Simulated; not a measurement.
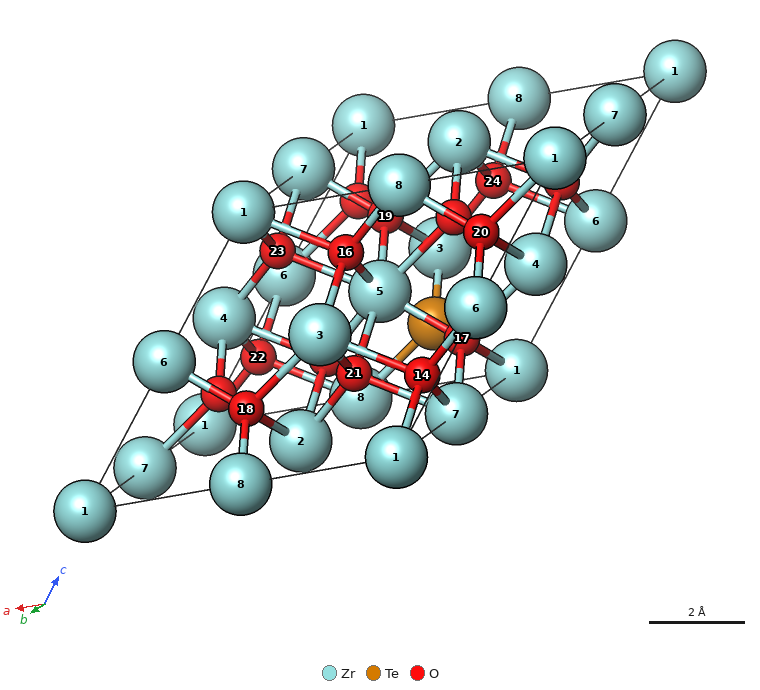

Fig. 1: The structure as given in the input (ball-and-stick view of the cell of the calculation, seen at an oblique angle; atoms are numbered from 1 in the order of the input). Near neighbours in the crystal (not all of them lie inside the picture): Zr has 7 O at 2.08 to 2.37 Å and 1 Te at 2.08 to 2.37 Å; Zr has 8 O at 2.08 to 2.37 Å; Te has 4 Zr at 2.08 to 2.37 Å; O has 4 Zr at 2.08 to 2.37 Å.

**Geometry relaxation, with input and output: Zr8TeO15 (part 1 of 3)**

The run: geometry relaxation of Zr8TeO15 (defect cell, 24 atoms in the cell). Method and program: DFT, PBE, plane-wave PAW, default files, scalar-relativistic, no spin polarisation.

The structure derives from an entry of the Crystallography Open Database. It belongs to a series of runs on one base structure; here: Te on a O site, charge +0, ions relaxed. Figures and captions count atoms from 1; the log counts them from 0 in places.

The program's output:
```
Warning: output.stress: scf.convergence.dr2_threshold = 1e-7 eV (the SCF's general default) is looser than the 2.4e-9 eV advised for a printed stress (1e-10 eV for each atom of the cell: 24). What an SCF threshold leaves in a stress goes as its square root, and in the free energy as the threshold itself, and one threshold admits the most on a small cell: of the crystals measured, under no hybrid functional and no lock of the moments, on runs that ended without the residual-converged pass, on stresses that held no estimate of that error, the worst erred by over 100 MPa in a component at 1e-7 eV an atom and by under 5 at 1e-10. Every solve of this run answers to scf.convergence.dr2_threshold, and the tensor of one is reported: a single SCF on the reported geometry and on this run's grids (its basis.xc_grid and basis.ecutrho_ratio typed), with scf.convergence.dr2_threshold at 2.4e-9 eV or tighter, prints it and tightens no other solve. Else set scf.convergence.dr2_threshold to 2.4e-9 eV or tighter. The threshold is an SCF's pass mark: one that does not reach it within its budget of iterations ends unconverged, or closes short of it on a stop that the run arms, and scf.convergence.dr2_threshold's page says what that costs each kind of run
Zr, Te: output.efg is read without spin–orbit coupling, which moves field gradients at and beside such atoms by some per cent and up to a factor of two; PAW files take it under magnetization.noncollinear and magnetization.spin_orbit
Engine: dft, aarch64-unknown-linux-gnu
Pseudopotentials: kind: paw
Pseudopotential: Zr, paw, valence charge 12, recommended cutoff 420 eV (normal), Zr.paw
Pseudopotential: Te, paw, valence charge 16, recommended cutoff 420 eV (normal), Te.paw
Pseudopotential: O, paw, valence charge 6, recommended cutoff 420 eV (normal), O.paw
Functional definition: PBE
  parameter kappa = 0.804
  parameter beta = 0.06672455060314922
  exchange = pbe_x(kappa = kappa, mu = beta*pi^2/3)
  correlation = pbe_c(beta = beta)
Crystal: 24 atoms, lattice volume = 267.795 Å³
Basis set: ecut = 420 eV, 5161 PW (Γ), exchange–correlation on 100×100×100 points (8 copies of the dense FFT grid, shifted against one another)
Bands: 125, of which v1, the nominal top of the filled ones, is band 101 counted from 1 (100 counted from 0)
Symmetry: 4 space group operations
Space group: Imm2 (ITA 44), of the structure as read, at distance tolerance 6.4e-5 Å
k-points: 18 of 64 (time reversal used)
Non-local potential: Zr, projectors of the file, l = 0: 3, l = 1: 2, l = 2: 2, l = 3: 2
Non-local potential: Te, projectors of the file, l = 0: 2, l = 1: 2, l = 2: 2, l = 3: 2
Non-local potential: O, projectors of the file, l = 0: 2, l = 1: 2, l = 2: 1
PAW form: soft (Blöchl's): semilocal exchange-correlation on the pseudo side does not see the compensation charge
PAW one-centre angular grid: Zr, 590 points (default); XC on 64 Gauss nodes
PAW one-centre angular grid: Te, 590 points (default); XC on 64 Gauss nodes
PAW one-centre angular grid: O, 110 points (default); XC on 64 Gauss nodes
Initial density: superposition of atomic densities (neutral atoms: chi_scale 0, normalization atom), corrected by the library's trained network
Initial wavefunctions: pseudopotential atomic-orbital guess
Functional: x = pbe(κ = 0.804, μ = 0.2195149727645171), c = pbe(β = 0.06672455060314922)
SCF iter   1: F=—  HF=-48983.347719 eV  |F-HF|=—  |Δ(HF+E_count)|=         —  Δρ=6.40e-3  dr2=1.04e-1  ethr=1.77e-3  ⟨swp⟩=6.8  Hψ=8431  notcnv=0  defer=145
preconditioner: auto → Resta (q_TF=auto, 2.603 Å⁻¹)  ε∞=4.3  [insulator: Δε(μ)=2.561 eV  Ē_g=16.515 eV  σ=0.010 eV  W_gap=1.00  n_scr=64 (ndim 8)  ℏωp=30.1 eV  f_vac=0.017  D(μ)=0.00/eV (n_scr^D=0)  ε∞_Penn≈4.3]
SCF iter   2: F=—  HF=-48983.331296 eV  |F-HF|=—  |Δ(HF+E_count)|=   1.64e-2  Δρ=3.27e-3  dr2=1.81e-2  ethr=5.15e-5  ⟨swp⟩=2.4  Hψ=4380  notcnv=0  defer=326
SCF iter   3: F=—  HF=-48983.330279 eV  |F-HF|=—  |Δ(HF+E_count)|=   1.02e-3  Δρ=1.42e-3  dr2=5.25e-3  ethr=8.95e-6  ⟨swp⟩=2.7  Hψ=3671  notcnv=0  defer=326
SCF iter   4: F=—  HF=-48983.329758 eV  |F-HF|=—  |Δ(HF+E_count)|=   5.22e-4  Δρ=3.80e-4  dr2=2.74e-4  ethr=2.60e-6  ⟨swp⟩=2.0  Hψ=3131  notcnv=0  defer=326
SCF iter   5: F=—  HF=-48983.329781 eV  |F-HF|=—  |Δ(HF+E_count)|=   2.35e-5  Δρ=1.06e-4  dr2=2.71e-5  ethr=1.36e-7  ⟨swp⟩=2.0  Hψ=3672  notcnv=0  defer=326
SCF iter   6: F=-48983.329778 eV  HF=-48983.329786 eV  |F-HF|=7.68e-6  |Δ(HF+E_count)|=   4.94e-6  Δρ=7.20e-5  dr2=1.25e-5  ethr=1.11e-8  ⟨swp⟩=4.0  Hψ=6906  notcnv=0
SCF 1 converged in 6 iterations: F = -48983.329778 eV  dr2 = 1.25e-5
  greatest PAW one-centre occupation: 1.001 electrons in one spin orbital (limit 2), on the Te atom at site 8 (counted from 0), in its partial waves of l = 2
relax step   1: F+E_penalty+E_count = -48983.32977829 eV  Δ(F+E_penalty+E_count) = +0.000e0 eV  max|allowed force component| = 1.819e1 eV/Å  Δτ_max = 0.0000 Å  (6 SCF iters, dr2 threshold 2.25e-5 eV, accepted)
Initial density: handed on by an earlier stage of this run
Initial wavefunctions: those handed on with the density
iter 1 solved again at ethr=5.07e-4 eV; its pass at ethr=3.10e-3 eV (dr2=1.02e0 eV) is discarded
SCF iter   1: F=—  HF=-48990.036953 eV  |F-HF|=—  |Δ(HF+E_count)|=         —  Δρ=1.89e-2  dr2=1.03e0  ethr=5.07e-4  ⟨swp⟩=1.0  Hψ=10240  notcnv=0  defer=302
preconditioner: auto → Resta (q_TF=auto, 2.603 Å⁻¹)  ε∞=4.3  [insulator: Δε(μ)=1.992 eV  Ē_g=16.606 eV  σ=0.010 eV  W_gap=1.00  n_scr=64 (ndim 8)  ℏωp=30.1 eV  f_vac=0.013  D(μ)=0.00/eV (n_scr^D=0)  ε∞_Penn≈4.3]
SCF iter   2: F=—  HF=-48989.831323 eV  |F-HF|=—  |Δ(HF+E_count)|=   2.06e-1  Δρ=8.12e-3  dr2=1.20e-1  ethr=5.07e-4  ⟨swp⟩=3.2  Hψ=3751  notcnv=0  defer=302
SCF iter   3: F=—  HF=-48989.811195 eV  |F-HF|=—  |Δ(HF+E_count)|=   2.01e-2  Δρ=3.59e-3  dr2=2.16e-2  ethr=5.96e-5  ⟨swp⟩=3.0  Hψ=3896  notcnv=0  defer=335
SCF iter   4: F=—  HF=-48989.808349 eV  |F-HF|=—  |Δ(HF+E_count)|=   2.85e-3  Δρ=9.18e-4  dr2=1.60e-3  ethr=1.07e-5  ⟨swp⟩=3.0  Hψ=3254  notcnv=0  defer=335
SCF iter   5: F=—  HF=-48989.808627 eV  |F-HF|=—  |Δ(HF+E_count)|=   2.77e-4  Δρ=3.69e-4  dr2=3.19e-4  ethr=7.93e-7  ⟨swp⟩=2.0  Hψ=2935  notcnv=0  defer=335
SCF iter   6: F=—  HF=-48989.808651 eV  |F-HF|=—  |Δ(HF+E_count)|=   2.43e-5  Δρ=1.45e-4  dr2=5.41e-5  ethr=4.95e-8  ⟨swp⟩=2.7  Hψ=7282  notcnv=0
SCF iter   7: F=-48989.808671 eV  HF=-48989.808669 eV  |F-HF|=1.88e-6  |Δ(HF+E_count)|=   1.83e-5  Δρ=3.67e-5  dr2=3.85e-6  ethr=2.68e-8  ⟨swp⟩=3.0  Hψ=5724  notcnv=0
SCF 2 converged in 7 iterations: F = -48989.808671 eV  dr2 = 3.85e-6
  greatest PAW one-centre occupation: 0.999 electrons in one spin orbital (limit 2), on the Te atom at site 8 (counted from 0), in its partial waves of l = 2
relax step   2: F+E_penalty+E_count = -48989.80867103 eV  Δ(F+E_penalty+E_count) = -6.479e0 eV  max|allowed force component| = 4.435e0 eV/Å  Δτ_max = 0.1999 Å  (7 SCF iters, dr2 threshold 1.00e-4 eV, accepted)
iter 1 solved again at ethr=2.07e-4 eV; its pass at ethr=3.10e-3 eV (dr2=4.17e-1 eV) is discarded
SCF iter   1: F=—  HF=-48991.488271 eV  |F-HF|=—  |Δ(HF+E_count)|=         —  Δρ=1.33e-2  dr2=4.26e-1  ethr=2.07e-4  ⟨swp⟩=1.0  Hψ=8458  notcnv=0  defer=298
preconditioner: auto → Resta (q_TF=auto, 2.603 Å⁻¹)  ε∞=4.3  [insulator: Δε(μ)=1.958 eV  Ē_g=16.634 eV  σ=0.010 eV  W_gap=1.00  n_scr=64 (ndim 8)  ℏωp=30.1 eV  f_vac=0.012  D(μ)=0.00/eV (n_scr^D=0)  ε∞_Penn≈4.3]
SCF iter   2: F=—  HF=-48991.413051 eV  |F-HF|=—  |Δ(HF+E_count)|=   7.52e-2  Δρ=6.45e-3  dr2=7.51e-2  ethr=2.07e-4  ⟨swp⟩=2.9  Hψ=3187  notcnv=0  defer=298
SCF iter   3: F=—  HF=-48991.402826 eV  |F-HF|=—  |Δ(HF+E_count)|=   1.02e-2  Δρ=2.77e-3  dr2=1.52e-2  ethr=3.72e-5  ⟨swp⟩=3.0  Hψ=3835  notcnv=0  defer=341
SCF iter   4: F=—  HF=-48991.400928 eV  |F-HF|=—  |Δ(HF+E_count)|=   1.90e-3  Δρ=6.30e-4  dr2=7.91e-4  ethr=7.54e-6  ⟨swp⟩=2.2  Hψ=3311  notcnv=0  defer=341
SCF iter   5: F=—  HF=-48991.401077 eV  |F-HF|=—  |Δ(HF+E_count)|=   1.48e-4  Δρ=2.61e-4  dr2=1.56e-4  ethr=3.92e-7  ⟨swp⟩=2.0  Hψ=3058  notcnv=0  defer=341
SCF iter   6: F=-48991.401085 eV  HF=-48991.401082 eV  |F-HF|=2.84e-6  |Δ(HF+E_count)|=   5.38e-6  Δρ=9.01e-5  dr2=1.69e-5  ethr=4.95e-8  ⟨swp⟩=2.8  Hψ=7354  notcnv=0
SCF 3 converged in 6 iterations: F = -48991.401085 eV  dr2 = 1.69e-5
relax step   3: F+E_penalty+E_count = -48991.40108495 eV  Δ(F+E_penalty+E_count) = -1.592e0 eV  max|allowed force component| = 8.788e-1 eV/Å  Δτ_max = 0.1501 Å  (6 SCF iters, dr2 threshold 1.00e-4 eV, accepted)
SCF iter   1: F=—  HF=-48991.647329 eV  |F-HF|=—  |Δ(HF+E_count)|=         —  Δρ=6.31e-3  dr2=1.07e-1  ethr=4.50e-4  ⟨swp⟩=4.1  Hψ=4935  notcnv=0  defer=344
preconditioner: auto → Resta (q_TF=auto, 2.603 Å⁻¹)  ε∞=4.3  [insulator: Δε(μ)=1.876 eV  Ē_g=16.663 eV  σ=0.010 eV  W_gap=1.00  n_scr=64 (ndim 8)  ℏωp=30.1 eV  f_vac=0.013  D(μ)=0.00/eV (n_scr^D=0)  ε∞_Penn≈4.3]
SCF iter   2: F=—  HF=-48991.627151 eV  |F-HF|=—  |Δ(HF+E_count)|=   2.02e-2  Δρ=3.00e-3  dr2=1.66e-2  ethr=5.31e-5  ⟨swp⟩=3.1  Hψ=3557  notcnv=0  defer=344
SCF iter   3: F=—  HF=-48991.624355 eV  |F-HF|=—  |Δ(HF+E_count)|=   2.80e-3  Δρ=1.44e-3  dr2=3.92e-3  ethr=8.20e-6  ⟨swp⟩=3.0  Hψ=3094  notcnv=0  defer=344
SCF iter   4: F=—  HF=-48991.623860 eV  |F-HF|=—  |Δ(HF+E_count)|=   4.95e-4  Δρ=3.62e-4  dr2=2.74e-4  ethr=1.94e-6  ⟨swp⟩=2.0  Hψ=3030  notcnv=0  defer=344
SCF iter   5: F=-48991.623896 eV  HF=-48991.623897 eV  |F-HF|=1.08e-6  |Δ(HF+E_count)|=   3.64e-5  Δρ=9.56e-5  dr2=2.02e-5  ethr=2.39e-8  ⟨swp⟩=3.0  Hψ=7575  notcnv=0
SCF 4 converged in 5 iterations: F = -48991.623896 eV  dr2 = 2.02e-5
relax step   4: F+E_penalty+E_count = -48991.62389575 eV  Δ(F+E_penalty+E_count) = -2.228e-1 eV  max|allowed force component| = 6.754e-1 eV/Å  Δτ_max = 0.0694 Å  (5 SCF iters, dr2 threshold 4.83e-5 eV, accepted)
SCF iter   1: F=—  HF=-48991.674633 eV  |F-HF|=—  |Δ(HF+E_count)|=         —  Δρ=7.32e-3  dr2=9.69e-2  ethr=1.03e-3  ⟨swp⟩=4.0  Hψ=4517  notcnv=0  defer=332
preconditioner: auto → Resta (q_TF=auto, 2.603 Å⁻¹)  ε∞=4.2  [insulator: Δε(μ)=1.954 eV  Ē_g=16.720 eV  σ=0.010 eV  W_gap=1.00  n_scr=64 (ndim 8)  ℏωp=30.1 eV  f_vac=0.012  D(μ)=0.00/eV (n_scr^D=0)  ε∞_Penn≈4.2]
SCF iter   2: F=—  HF=-48991.657031 eV  |F-HF|=—  |Δ(HF+E_count)|=   1.76e-2  Δρ=3.96e-3  dr2=2.91e-2  ethr=4.80e-5  ⟨swp⟩=2.0  Hψ=2723  notcnv=0  defer=332
SCF iter   3: F=—  HF=-48991.653300 eV  |F-HF|=—  |Δ(HF+E_count)|=   3.73e-3  Δρ=1.87e-3  dr2=7.24e-3  ethr=1.44e-5  ⟨swp⟩=3.1  Hψ=3384  notcnv=0  defer=332
SCF iter   4: F=—  HF=-48991.651444 eV  |F-HF|=—  |Δ(HF+E_count)|=   1.86e-3  Δρ=3.66e-4  dr2=1.96e-4  ethr=3.59e-6  ⟨swp⟩=2.0  Hψ=3181  notcnv=0  defer=332
SCF iter   5: F=—  HF=-48991.651503 eV  |F-HF|=—  |Δ(HF+E_count)|=   5.98e-5  Δρ=1.24e-4  dr2=3.38e-5  ethr=9.73e-8  ⟨swp⟩=2.0  Hψ=3085  notcnv=0  defer=332
SCF iter   6: F=-48991.651501 eV  HF=-48991.651503 eV  |F-HF|=2.39e-6  |Δ(HF+E_count)|=   2.67e-7  Δρ=5.35e-5  dr2=6.23e-6  ethr=1.41e-8  ⟨swp⟩=4.0  Hψ=7070  notcnv=0
SCF 5 converged in 6 iterations: F = -48991.651501 eV  dr2 = 6.23e-6
relax step   5: F+E_penalty+E_count = -48991.65150066 eV  Δ(F+E_penalty+E_count) = -2.760e-2 eV  max|allowed force component| = 8.602e-1 eV/Å  Δτ_max = 0.0975 Å  (6 SCF iters, dr2 threshold 2.85e-5 eV, accepted)
SCF iter   1: F=—  HF=-48991.750401 eV  |F-HF|=—  |Δ(HF+E_count)|=         —  Δρ=3.88e-3  dr2=3.42e-2  ethr=1.60e-4  ⟨swp⟩=4.4  Hψ=5043  notcnv=0  defer=337
preconditioner: auto → Resta (q_TF=auto, 2.603 Å⁻¹)  ε∞=4.3  [insulator: Δε(μ)=1.906 eV  Ē_g=16.697 eV  σ=0.010 eV  W_gap=1.00  n_scr=64 (ndim 8)  ℏωp=30.1 eV  f_vac=0.011  D(μ)=0.00/eV (n_scr^D=0)  ε∞_Penn≈4.3]
SCF iter   2: F=—  HF=-48991.744269 eV  |F-HF|=—  |Δ(HF+E_count)|=   6.13e-3  Δρ=2.07e-3  dr2=7.39e-3  ethr=1.69e-5  ⟨swp⟩=2.2  Hψ=2736  notcnv=0  defer=338
SCF iter   3: F=—  HF=-48991.743418 eV  |F-HF|=—  |Δ(HF+E_count)|=   8.51e-4  Δρ=7.65e-4  dr2=1.27e-3  ethr=3.66e-6  ⟨swp⟩=2.6  Hψ=3086  notcnv=0  defer=338
SCF iter   4: F=—  HF=-48991.743249 eV  |F-HF|=—  |Δ(HF+E_count)|=   1.69e-4  Δρ=2.46e-4  dr2=1.22e-4  ethr=6.27e-7  ⟨swp⟩=2.0  Hψ=3076  notcnv=0  defer=338
SCF iter   5: F=-48991.743248 eV  HF=-48991.743246 eV  |F-HF|=2.10e-6  |Δ(HF+E_count)|=   2.96e-6  Δρ=5.93e-5  dr2=6.42e-6  ethr=4.95e-8  ⟨swp⟩=2.0  Hψ=6885  notcnv=0
SCF 6 converged in 5 iterations: F = -48991.743248 eV  dr2 = 6.42e-6
relax step   6: F+E_penalty+E_count = -48991.74324789 eV  Δ(F+E_penalty+E_count) = -9.175e-2 eV  max|allowed force component| = 1.542e-1 eV/Å  Δτ_max = 0.0544 Å  (5 SCF iters, dr2 threshold 1.00e-4 eV, accepted)
SCF iter   1: F=—  HF=-48991.750479 eV  |F-HF|=—  |Δ(HF+E_count)|=         —  Δρ=1.38e-3  dr2=4.24e-3  ethr=1.12e-5  ⟨swp⟩=3.2  Hψ=4157  notcnv=0  defer=337
preconditioner: auto → Resta (q_TF=auto, 2.603 Å⁻¹)  ε∞=4.3  [insulator: Δε(μ)=1.938 eV  Ē_g=16.692 eV  σ=0.010 eV  W_gap=1.00  n_scr=64 (ndim 8)  ℏωp=30.1 eV  f_vac=0.011  D(μ)=0.00/eV (n_scr^D=0)  ε∞_Penn≈4.3]
SCF iter   2: F=—  HF=-48991.749829 eV  |F-HF|=—  |Δ(HF+E_count)|=   6.50e-4  Δρ=6.61e-4  dr2=6.41e-4  ethr=2.10e-6  ⟨swp⟩=2.0  Hψ=3494  notcnv=0  defer=337
SCF iter   3: F=—  HF=-48991.749327 eV  |F-HF|=—  |Δ(HF+E_count)|=   5.02e-4  Δρ=3.16e-4  dr2=1.72e-4  ethr=3.17e-7  ⟨swp⟩=2.0  Hψ=3042  notcnv=0  defer=337
SCF iter   4: F=—  HF=-48991.749319 eV  |F-HF|=—  |Δ(HF+E_count)|=   8.02e-6  Δρ=6.37e-5  dr2=9.14e-6  ethr=8.54e-8  ⟨swp⟩=2.0  Hψ=2890  notcnv=0  defer=337
SCF iter   5: F=—  HF=-48991.749321 eV  |F-HF|=—  |Δ(HF+E_count)|=   1.48e-6  Δρ=3.42e-5  dr2=2.55e-6  ethr=7.36e-10  ⟨swp⟩=4.0  Hψ=7542  notcnv=0
SCF iter   6: F=-48991.749321 eV  HF=-48991.749321 eV  |F-HF|=8.17e-8  |Δ(HF+E_count)|=   2.00e-7  Δρ=8.77e-6  dr2=1.47e-7  ethr=7.36e-10  ⟨swp⟩=4.0  Hψ=6857  notcnv=0
SCF 7 converged in 6 iterations: F = -48991.749321 eV  dr2 = 1.47e-7
relax step   7: F+E_penalty+E_count = -48991.74932072 eV  Δ(F+E_penalty+E_count) = -6.073e-3 eV  max|allowed force component| = 8.536e-2 eV/Å  Δτ_max = 0.0113 Å  (6 SCF iters, dr2 threshold 1.49e-6 eV, accepted)
SCF iter   1: F=—  HF=-48991.752783 eV  |F-HF|=—  |Δ(HF+E_count)|=         —  Δρ=1.30e-3  dr2=3.69e-3  ethr=1.91e-5  ⟨swp⟩=3.3  Hψ=4693  notcnv=0  defer=337
preconditioner: auto → Resta (q_TF=auto, 2.603 Å⁻¹)  ε∞=4.3  [insulator: Δε(μ)=1.883 eV  Ē_g=16.694 eV  σ=0.010 eV  W_gap=1.00  n_scr=64 (ndim 8)  ℏωp=30.1 eV  f_vac=0.011  D(μ)=0.00/eV (n_scr^D=0)  ε∞_Penn≈4.3]
SCF iter   2: F=—  HF=-48991.752165 eV  |F-HF|=—  |Δ(HF+E_count)|=   6.18e-4  Δρ=6.36e-4  dr2=6.10e-4  ethr=1.83e-6  ⟨swp⟩=2.2  Hψ=3446  notcnv=0  defer=337
SCF iter   3: F=—  HF=-48991.752103 eV  |F-HF|=—  |Δ(HF+E_count)|=   6.24e-5  Δρ=2.82e-4  dr2=1.55e-4  ethr=3.02e-7  ⟨swp⟩=2.0  Hψ=3385  notcnv=0  defer=337
SCF iter   4: F=—  HF=-48991.752082 eV  |F-HF|=—  |Δ(HF+E_count)|=   2.11e-5  Δρ=6.64e-5  dr2=8.24e-6  ethr=7.67e-8  ⟨swp⟩=2.0  Hψ=3046  notcnv=0  defer=337
SCF iter   5: F=—  HF=-48991.751664 eV  |F-HF|=—  |Δ(HF+E_count)|=   4.17e-4  Δρ=2.08e-5  dr2=8.28e-7  ethr=4.08e-9  ⟨swp⟩=2.0  Hψ=3369  notcnv=0  defer=337
SCF iter   6: F=—  HF=-48991.751665 eV  |F-HF|=—  |Δ(HF+E_count)|=   1.76e-7  Δρ=1.15e-5  dr2=2.84e-7  ethr=4.10e-10  ⟨swp⟩=2.0  Hψ=3047  notcnv=0  defer=337
SCF iter   7: F=-48991.751665 eV  HF=-48991.751665 eV  |F-HF|=1.05e-8  |Δ(HF+E_count)|=   6.65e-9  Δρ=2.25e-6  dr2=1.32e-8  ethr=4.95e-11  ⟨swp⟩=4.0  Hψ=6667  notcnv=0
SCF 8 converged in 7 iterations: F = -48991.751665 eV  dr2 = 1.32e-8
relax step   8: F+E_penalty+E_count = -48991.75166458 eV  Δ(F+E_penalty+E_count) = -2.344e-3 eV  max|allowed force component| = 8.787e-2 eV/Å  Δτ_max = 0.0111 Å  (7 SCF iters, accepted)
SCF iter   1: F=—  HF=-48991.752031 eV  |F-HF|=—  |Δ(HF+E_count)|=         —  Δρ=3.30e-4  dr2=2.72e-4  ethr=8.81e-7  ⟨swp⟩=2.4  Hψ=4523  notcnv=0  defer=337
preconditioner: auto → Resta (q_TF=auto, 2.603 Å⁻¹)  ε∞=4.3  [insulator: Δε(μ)=1.893 eV  Ē_g=16.695 eV  σ=0.010 eV  W_gap=1.00  n_scr=64 (ndim 8)  ℏωp=30.1 eV  f_vac=0.011  D(μ)=0.00/eV (n_scr^D=0)  ε∞_Penn≈4.3]
SCF iter   2: F=—  HF=-48991.751931 eV  |F-HF|=—  |Δ(HF+E_count)|=   1.00e-4  Δρ=1.49e-4  dr2=3.58e-5  ethr=1.35e-7  ⟨swp⟩=2.2  Hψ=3375  notcnv=0  defer=335
SCF iter   3: F=—  HF=-48991.751925 eV  |F-HF|=—  |Δ(HF+E_count)|=   5.79e-6  Δρ=6.43e-5  dr2=7.22e-6  ethr=1.77e-8  ⟨swp⟩=2.0  Hψ=3073  notcnv=0  defer=335
SCF iter   4: F=-48991.751924 eV  HF=-48991.751924 eV  |F-HF|=4.41e-8  |Δ(HF+E_count)|=   9.58e-7  Δρ=1.72e-5  dr2=4.76e-7  ethr=1.17e-9  ⟨swp⟩=4.0  Hψ=7517  notcnv=0
SCF 9 converged in 4 iterations: F = -48991.751924 eV  dr2 = 4.76e-7
relax step   9: F+E_penalty+E_count = -48991.75192384 eV  Δ(F+E_penalty+E_count) = -2.593e-4 eV  max|allowed force component| = 2.550e-2 eV/Å  Δτ_max = 0.0035 Å  (4 SCF iters, dr2 threshold 2.36e-6 eV, accepted)
iter 1 solved again at ethr=2.28e-10 eV; its pass at ethr=3.10e-3 eV (dr2=4.60e-7 eV) is discarded
SCF iter   1: F=—  HF=-48991.751971 eV  |F-HF|=—  |Δ(HF+E_count)|=         —  Δρ=1.72e-5  dr2=4.61e-7  ethr=2.28e-10  ⟨swp⟩=1.0  Hψ=5328  notcnv=0  defer=335
preconditioner: auto → Resta (q_TF=auto, 2.603 Å⁻¹)  ε∞=4.3  [insulator: Δε(μ)=1.897 eV  Ē_g=16.695 eV  σ=0.010 eV  W_gap=1.00  n_scr=64 (ndim 8)  ℏωp=30.1 eV  f_vac=0.011  D(μ)=0.00/eV (n_scr^D=0)  ε∞_Penn≈4.3]
SCF iter   2: F=—  HF=-48991.751924 eV  |F-HF|=—  |Δ(HF+E_count)|=   4.71e-5  Δρ=1.01e-5  dr2=1.63e-7  ethr=2.28e-10  ⟨swp⟩=2.0  Hψ=3733  notcnv=0  defer=335
SCF iter   3: F=-48991.751924 eV  HF=-48991.751924 eV  |F-HF|=5.10e-8  |Δ(HF+E_count)|=   4.92e-8  Δρ=5.48e-6  dr2=6.96e-8  ethr=4.95e-11  ⟨swp⟩=4.0  Hψ=6840  notcnv=0
SCF 10 converged in 3 iterations: F = -48991.751924 eV  dr2 = 6.96e-8
relax step  10: F+E_penalty+E_count = -48991.75192391 eV  Δ(F+E_penalty+E_count) = -6.234e-8 eV  max|allowed force component| = 2.554e-2 eV/Å  Δτ_max = 0.0000 Å  (3 SCF iters, accepted)
```

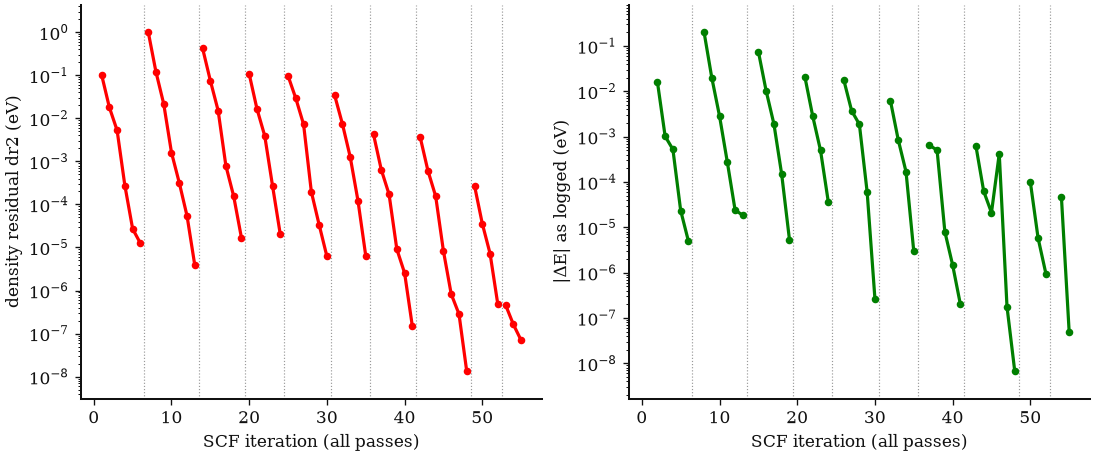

Fig. 2: Convergence of the self-consistent field: density residual dr2 and size of the energy change against the SCF iteration. The dotted lines part the SCF passes of the relaxation: geometry steps, rejected trials and re-solves on a re-selected basis. The 10 passes take 3 to 7 iterations each, 55 in all.

Cost: the run behind this (24 atoms in its input) took 8.8 min on one thread of Arm Neoverse V1. The command was `dft run input.yaml --threads 1 --pin off --max-ram 3072MiB --backend cpu --events-out ev --progress --plain --runs-dir out`. The host was shared with other jobs. The program was a development build.
